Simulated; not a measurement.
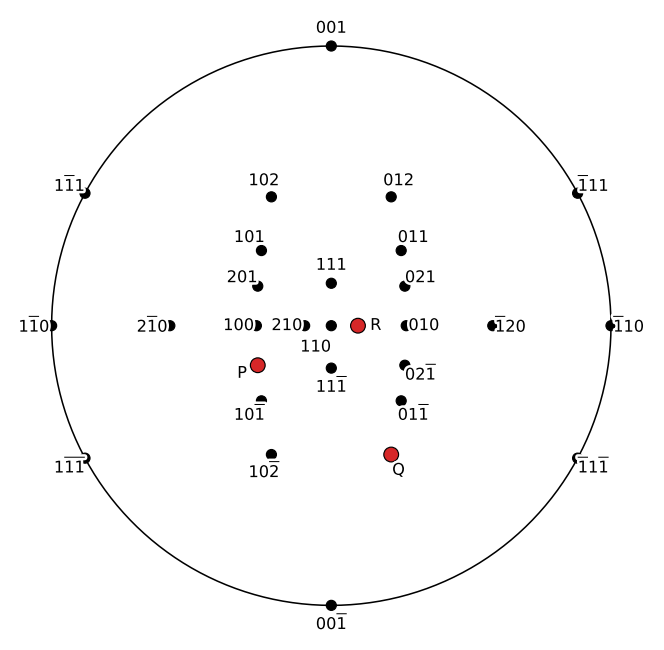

Crystal: MgSe, coordinates from a relaxation with DFT, PBEsol, plane waves, PAW. Stereographic projection of plane normals (upper hemisphere) centred on (1 1 0). All values are computed from the atomic coordinates in the standard setting (tolerance 0.002 Å).

a = 4.218 Å, b = 4.218 Å, c = 6.792 Å, α = 90.00°, β = 90.00°, γ = 120.00°.

**Index the poles marked P, Q, R.**

P is (2 0 −1), in four indices (2 0 −2 −1), 33.2° from the centre; Q is (0 1 −2), in four indices (0 1 −1 −2), 53.9° from the centre; R is (1 2 0), in four indices (1 2 −3 0), 10.9° from the centre.

**What is the angle between the normals of (1 1 0) and (1 0 0), and what are their d_hkl = 1/|g|?**

30.0°; d = 2.109 Å and 3.653 Å.

Timing: the PBEsol relaxation behind this (4 atoms in its input) took 4.5 s on 2 threads of AMD EPYC 7R13 (Zen 3), with a peak memory of 0.59 GiB. The host was shared, so the time is rough. The program was a development build.
